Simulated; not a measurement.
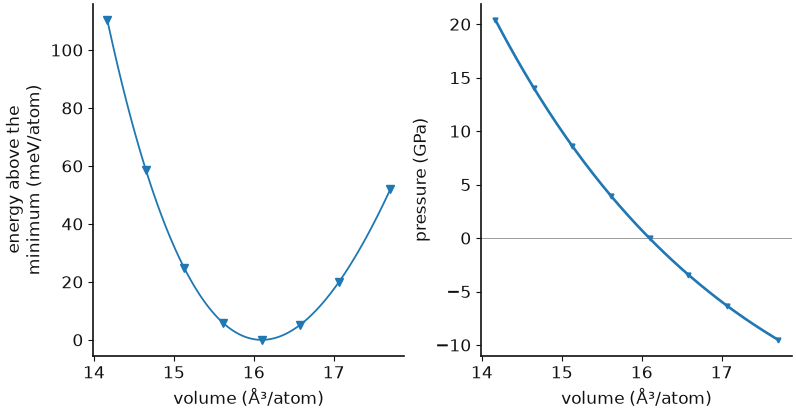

Energy above the minimum and pressure against volume for HfZn₂, space group Fd-3m (No. 227).

A third-order Birch–Murnaghan fit gives V0 = 16.10 Å³/atom, B0 = 122 GPa and B′ = 4.2. The energy above the minimum is 110.5 meV/atom at volume 14.166 Å³/atom and 51.9 meV/atom at 17.707 Å³/atom; the lowest computed point is at volume 16.097 Å³/atom (0.0 meV/atom). The pressure falls from 20.43 GPa at volume 14.166 Å³/atom to −9.52 GPa at 17.707 Å³/atom, and changes sign near 16.09 Å³/atom. The solid is metallic at every point.

Calculation: third-order Birch-Murnaghan fit to density functional energies at scaled volumes of the given relaxed cell, shape and atoms relaxed at each volume (as far as symmetry leaves them free); energies count from the fitted minimum; plane waves with PAW datasets, Γ-centred k mesh. Level: r2SCAN, no spin polarisation.

- wave cutoff: 500 eV
- k mesh: 8×8×8
- occupations: Gaussian
- smearing width: 0.1 eV

Cell as given: a = 5.150 Å, b = 5.150 Å, c = 5.150 Å, α = 60.00°, β = 60.00°, γ = 60.00°; 6 atoms.

Wall-clock times with 6 atoms in the input, where recorded: r2SCAN single point (7 runs), 7.1 to 20 s each; r2SCAN cell relaxation, 61 s. They ran on one thread of AMD EPYC 9R45 (Zen 5) or Intel Xeon Platinum 8488C (Sapphire Rapids). This isn't a like-for-like benchmark. The hosts were shared, and the program was a development build.
